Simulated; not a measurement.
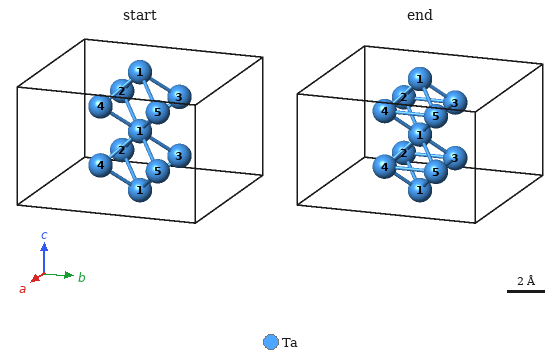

The structure of a wire of composition Ta before (left) and after (right) a relaxation, at one scale.

A ball-and-stick model of the 2 repeat of the cell, with the vacuum cut short, seen slightly off an axis.

Case: wire along [0 0 1], 5 atoms a period.

Theory: DFT PBE, scalar-relativistic, plane waves, PAW. Set-up: plane-wave cutoff 420 eV; k-point mesh 1 × 1 × 16; occupations gaussian; smearing width 0.05 eV; no spin polarisation; cell relaxed at fixed a, b, alpha, beta, gamma; force threshold 0.02 eV/Å; at most 45 steps.

Question: What changed between the two?

Answer: The largest moves, 0.25 Å, are those of Ta2, Ta3, Ta4 and Ta5. Along the periodic axis the drawn cell goes c 6.638 → 6.251 Å (−5.8 %). Near-neighbour distances that change, for instance: Ta2–Ta4 3.319 → 2.956 Å, Ta2–Ta3 3.319 → 2.967 Å, Ta1–Ta2 2.874 → 2.613 Å, Ta1–Ta1 3.319 → 3.126 Å. Bond angles that change, for instance: Ta1–Ta2–Ta1 70.5° → 73.5°. After 6 accepted moves (7 points after the start) the energy has fallen by 2.625 eV per cell of the calculation. Largest force component: 2.3 eV/Å at the start, 0.0035 eV/Å at the end. At 1 point the geometry stayed and the basis and grid were re-selected for the new cell (energy shift of 1.1 meV per cell of the calculation at most each time). The run took 37 s on 4 threads of Arm Neoverse V1, with other jobs on the host, peak memory 0.88 GiB.

Limits of the set-up: the k-point mesh may be coarse for a cell with partly filled bands.
